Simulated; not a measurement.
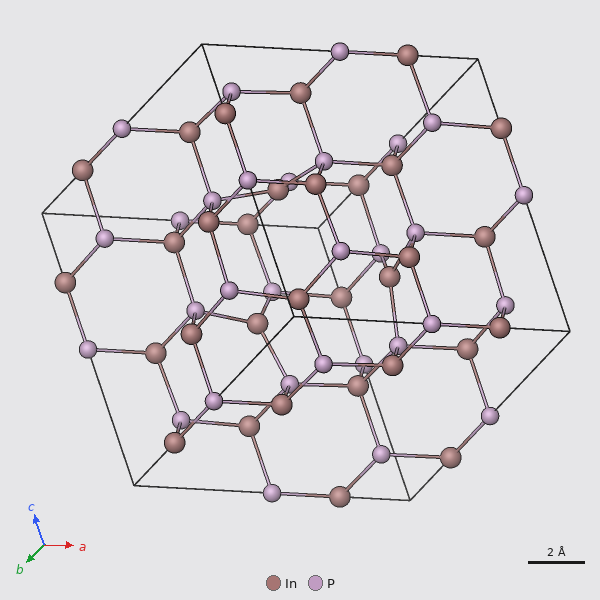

Crystal structure, ball-and-stick style, seen from a general direction. Atoms at the boundary of the supercell (the box) are drawn once for each face, edge or corner they touch. The host is InP, in a cell of 32 sites, and the cell carries a charge of +3.

**What kind of defect was put in?**

A phosphorus vacancy. Around the empty site lie four In at about 3.1 Å.

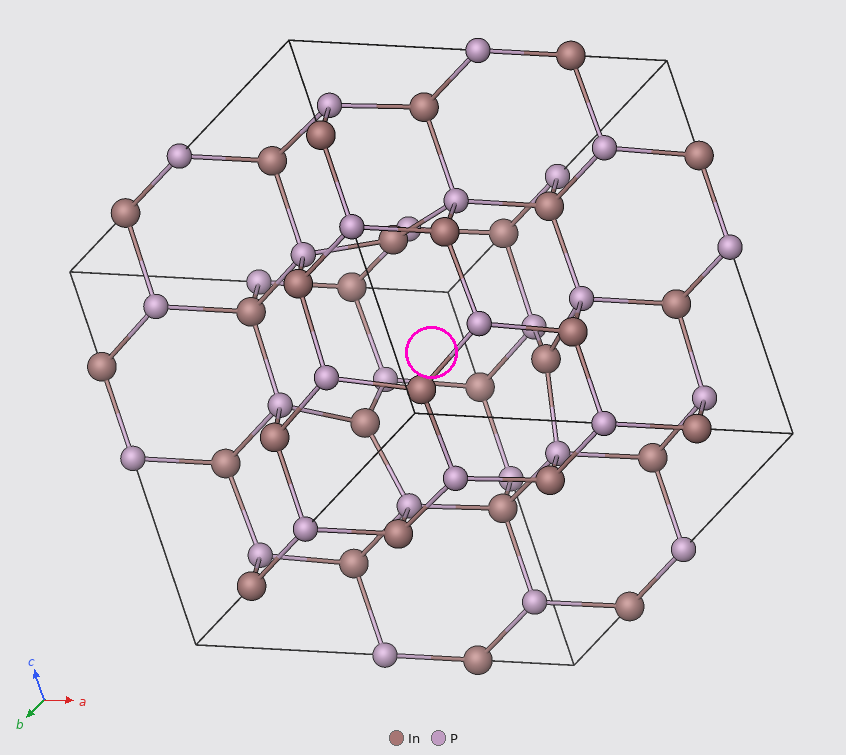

The same cell with a ring at the defect's site.

The atoms were relaxed in the host's cell with DFT PBE, scalar-relativistic, plane waves, PAW.

Cost: a run of the PBE relaxation behind this (31 atoms in its input) took 75 s of wall time on 4 threads of Arm Neoverse V1, with a peak memory of 1.7 GiB. The machine was shared, so the time is rough. The program was a development build.
